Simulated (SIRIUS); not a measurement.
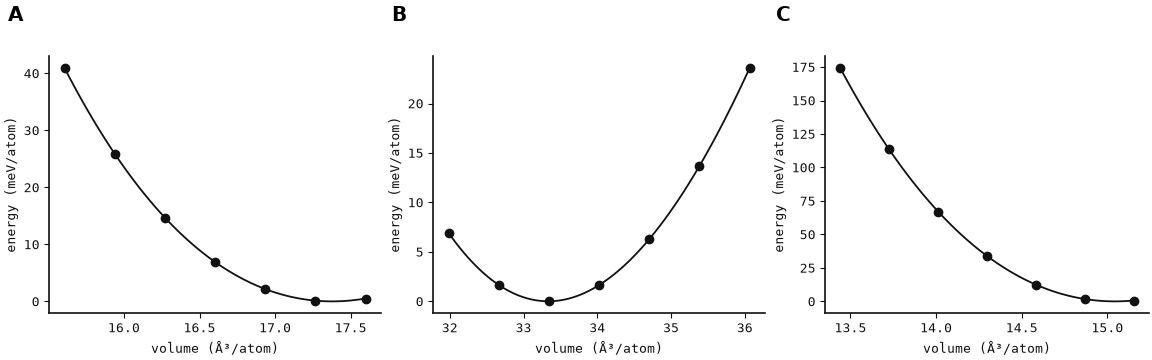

Each panel shows the energy against volume for one of these solids: Al, Fm-3m (No. 225); Tc, P6_3/mmc (No. 194); Y, P6_3/mmc (No. 194).

How it was computed, with SIRIUS 7.12.0: all-electron LAPW DFT, no spin polarisation; energies at scaled volumes of the given cell, shape and fractions fixed, counted from the fit's minimum, third-order Birch-Murnaghan fit. Level: BLYP.

Which panel belongs to which solid?

A is Al (energy from 0.13 meV/atom to 40.98 meV/atom, V0 17.38 Å³/atom, B0 58.5 GPa); B is Y (energy from 0.00 meV/atom to 23.61 meV/atom, V0 33.34 Å³/atom, B0 38 GPa); C is Tc (energy from 1 meV/atom to 174 meV/atom, V0 15.04 Å³/atom, B0 268 GPa).

For Tc, limits of the calculation: the atomic fractions, and in a volume scan the shape, are frozen while scaling, which makes layered, chain and framework solids too stiff.

For Y, limits of the calculation: the atomic fractions, and in a volume scan the shape, are frozen while scaling, which makes layered, chain and framework solids too stiff.

Timing: 3 timed runs behind this (BLYP equation of state) needed 78 s to 49 min of wall time each, on one thread of various Arm Neoverse and Intel Xeon processors. The hosts were shared, so the times are rough.
